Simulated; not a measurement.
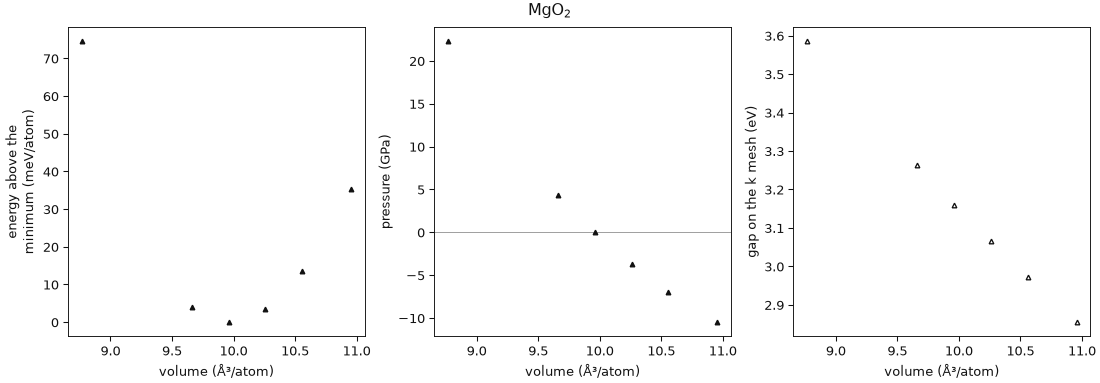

The picture above shows the energy above the minimum, pressure and gap on the k mesh against volume for MgO₂, space group R-3m (No. 166).

Cell as given: a = 3.912 Å, b = 3.912 Å, c = 3.912 Å, α = 47.59°, β = 47.59°, γ = 47.59°; 3 atoms.

Method: third-order Birch-Murnaghan fit to density functional energies at scaled volumes of the given relaxed cell, shape and atoms relaxed at each volume (as far as symmetry leaves them free); energies count from the fitted minimum; plane waves with PAW datasets, Γ-centred k mesh. Level: r2SCAN, no spin polarisation.

- wave cutoff: 500 eV
- k mesh: 12×12×12
- occupations: Gaussian
- smearing width: 0.02 eV

The points at volume 9.064 Å³/atom and 9.363 Å³/atom are left out of the plot. What values does the calculation give there?

| volume (Å³/atom) | energy above the minimum (meV/atom) | pressure (GPa) | gap on the k mesh (eV) |
| --- | --- | --- | --- |
| 9.064 | 39.6 | 15.35 | 3.474 |
| 9.363 | 16.6 | 9.43 | 3.366 |

Cost: 8 of the runs behind this (inputs of 3 atoms) needed 21 to 75 s of wall time each (median 43 s), on one thread of Intel Xeon 6975P-C (Granite Rapids) or Intel Xeon at 2.7 GHz. The hosts were shared, so the times are rough. The program was a development build.
